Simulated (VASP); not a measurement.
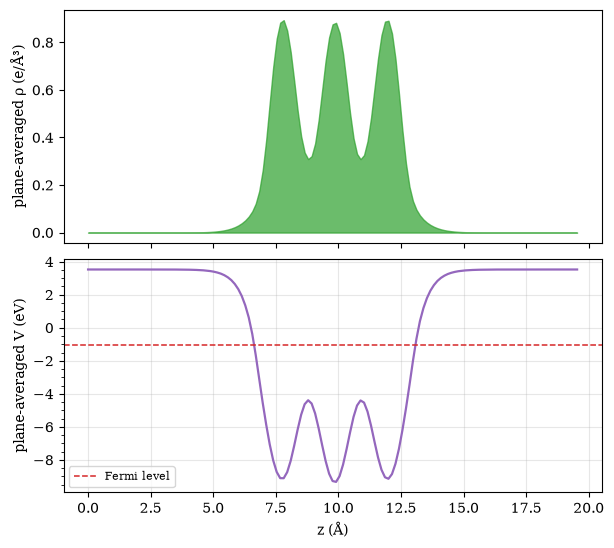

Figure 1: Ta (slab). Plane average of the electrostatic potential (local pseudopotential plus Hartree) felt by an electron and of the valence pseudo-density across the slab.

The calculation used Kohn-Sham DFT of a periodic cell, PBE, VASP PAW PBE potentials, recommended (VASP 6.6.1).

Core electrons are frozen (PAW), and the valence fields are smoothed inside the atomic spheres.

> How far above the Fermi level of the calculation is the vacuum level?

4.6 eV.

> How thick is the slab, and how wide the vacuum?

The outermost nuclei are 4.2 Å apart, in 3 atomic planes; the rest of the cell's height, 15.5 Å, is vacuum.

Cost: the PBE single point behind this (12 atoms in its input) needed 28 min of wall time on one MPI rank of Intel Xeon Platinum 8175M (Skylake/Cascade Lake). The host was shared with other jobs.
